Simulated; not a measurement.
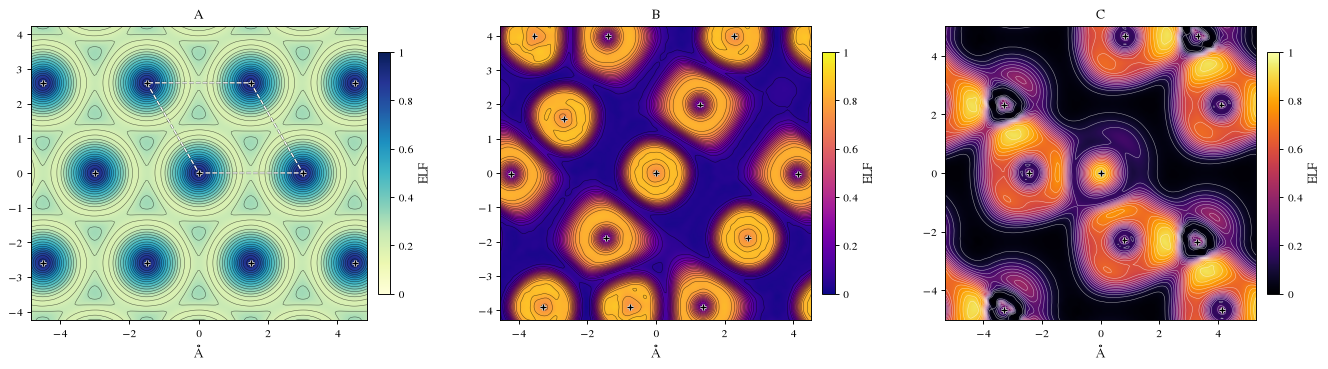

The ELF of 3 systems, each on a plane through atoms (crosses mark nuclei in the plane).

Theory: DFT PBE, scalar-relativistic, plane waves, PAW.

System 1: Ca17O16 (cell charge +1, with a compensating background) (cell with a defect), the (001) plane of the calculation cell. The program warned that a starting moment wasn't kept; spin-polarised.

```xyz
33
Lattice="-4.8308 4.8308 -4.8308 4.8308 -4.8308 -4.8308 -4.8308 -4.8308 4.8308" Properties=species:S:1:pos:R:3 pbc="T T T"
Ca   -2.4630   -4.7832    2.4145
Ca   -2.4630    2.4145   -4.7832
Ca   -2.4630    0.0009   -2.4630
Ca   -4.7832   -2.4630    2.4145
Ca   -2.4630   -2.4630    0.0009
Ca   -0.2661   -0.2661   -0.2661
Ca   -4.7832    2.4145   -2.4630
Ca   -2.1493   -5.0969   -2.1493
Ca    0.0009   -4.7832   -4.7832
Ca    2.4145   -2.4630   -4.7832
Ca    2.4145   -4.7832   -2.4630
Ca   -5.0969   -2.1493   -2.1493
Ca   -2.1493   -2.1493   -5.0969
Ca   -4.7832   -4.7832    0.0009
Ca    0.0009   -2.4630   -2.4630
Ca   -4.7832    0.0009   -4.7832
O    -4.8604    0.0501   -2.3858
O    -4.8604   -2.3858    0.0501
O    -0.0296   -0.0296   -2.4655
O    -2.3858   -2.3858    2.3652
O    -0.0296   -2.4655   -0.0296
O    -7.2231   -0.0230   -0.0230
O    -2.3858    2.3652   -2.3858
O     0.0501   -4.8604   -2.3858
O    -2.4655   -0.0296   -0.0296
O    -0.0230   -7.2231   -0.0230
O    -0.0230   -0.0230   -7.2231
O    -2.3924   -2.3924   -2.3924
O     0.0501   -2.3858   -4.8604
O    -2.3858   -4.8604    0.0501
O     2.3652   -2.3858   -2.3858
O    -2.3858    0.0501   -4.8604
Ca   -3.6231   -3.6231   -3.6231
```

System 2: Al15FeAs16 (cell charge −1, with a compensating background) (cell with a defect), the (100) plane of the calculation cell. Spin-polarised.

```
Fe Al As
1.0
     5.72791    5.72791    5.72791
    -5.72791    5.72791   -5.72791
    -5.72791   -5.72791    5.72791
Fe Al As
1 15 16
Cartesian
  -5.7279 2.8640 2.8640
  -5.7008 0.0125 5.7154
  -2.8765 2.8369 5.7154
  0.0000 2.8640 2.8640
  2.8764 5.7154 2.8910
  -5.7279 -2.8640 2.8640
  -5.7008 5.7154 0.0125
  2.8764 2.8910 5.7154
  5.7009 5.7154 5.7154
  -8.5793 2.8369 0.0125
  -2.8765 5.7154 2.8369
  -5.7279 2.8640 -2.8640
  -8.5793 0.0125 2.8369
  -5.7551 0.0125 0.0125
  -2.8764 2.8911 0.0125
  -2.8764 0.0125 2.8911
  -7.1351 4.2711 4.2711
  -1.4288 7.1631 1.4245
  -4.2991 4.2927 7.1524
  -1.4394 4.2927 4.2927
  -4.2991 1.4352 -1.4245
  -7.1567 -1.4245 4.2927
  -1.4288 1.4245 7.1631
  -4.2991 -1.4245 1.4352
  -1.4394 1.4352 1.4352
  -4.2885 -1.4352 7.1631
  -4.2991 7.1524 4.2927
  -7.1567 4.2927 -1.4245
  -4.2885 7.1631 -1.4352
  -7.1351 1.4568 1.4568
  -4.3207 4.2711 1.4568
  -4.3207 1.4568 4.2711
```

System 3: Cd, the (001) plane of the conventional cell. Space group P6₃/mmc; a cell that goes back to a database of computed crystals (as listed there, or changed since), not necessarily the ambient phase.

Question: Match each panel to its system.

Answer: Panel A is system 3, Cd: the plane holds Cd. Cd–Cd (3.00 Å): the ELF is about 0.25 at the midpoint (no localised pair shows between them). Panel B is system 1, Ca17O16: the plane holds Ca and O. Ca–O (2.13 Å): the ELF peaks at about 0.85 in the valence shell of O, 0.6 Å from its nucleus, and drops to about 0.10 between the two atoms (no localised pair shows between them). Panel C is system 2, Al15FeAs16: the plane holds Fe, Al and As. Fe–As (2.44 Å): the ELF peaks at about 0.75 between the atoms.

Wall-clock times: PBE relaxation (2 runs, 32 to 33 atoms), 32 to 51 s each on 4 threads; PBE cell relaxation (4 atoms), 53 s on 2 threads. They ran on various AMD EPYC and Intel Xeon processors. Launch command of the longest: `dft run input.yaml --threads 2 --pin off --max-ram 5120MiB --backend cpu --events-out ev --progress --plain --runs-dir out`. This isn't a like-for-like benchmark. The hosts were shared with other jobs. The program was a development build.
